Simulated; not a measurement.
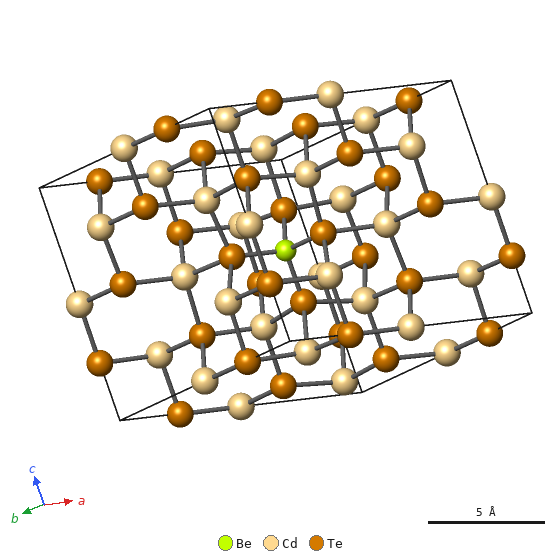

An orthographic ball-and-stick view of the structure, from a general direction. The lines enclose the supercell; boundary atoms appear with their images. The host is CdTe, in a cell of 32 sites, and the cell is neutral.

Identify the point defect.

Answer. Beryllium on a cadmium site (a substitutional impurity). It is bonded to four Te in a tetrahedral arrangement at about 2.5 Å.

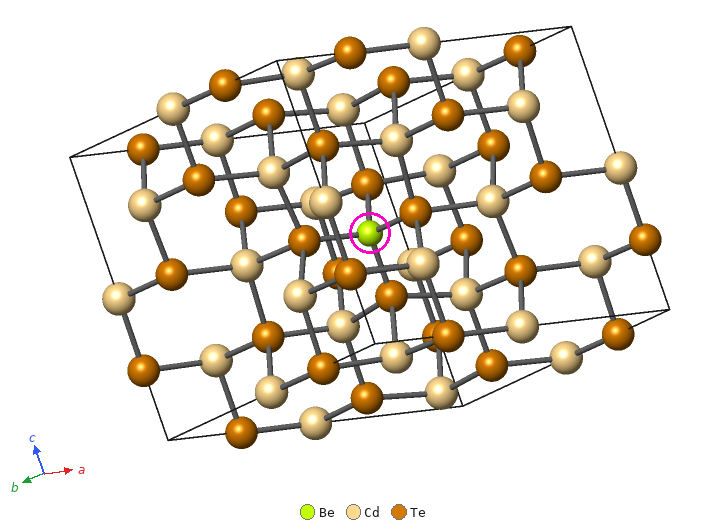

The same cell with a ring at the defect's site.

The atoms were relaxed in the host's cell with DFT PBE, scalar-relativistic, plane waves, PAW.

The PBE relaxation behind this (32 atoms in its input) took 86 s (wall time) on 8 threads of Arm Neoverse V2, with a peak memory of 3.7 GiB. The machine was shared, and the program was a development build.
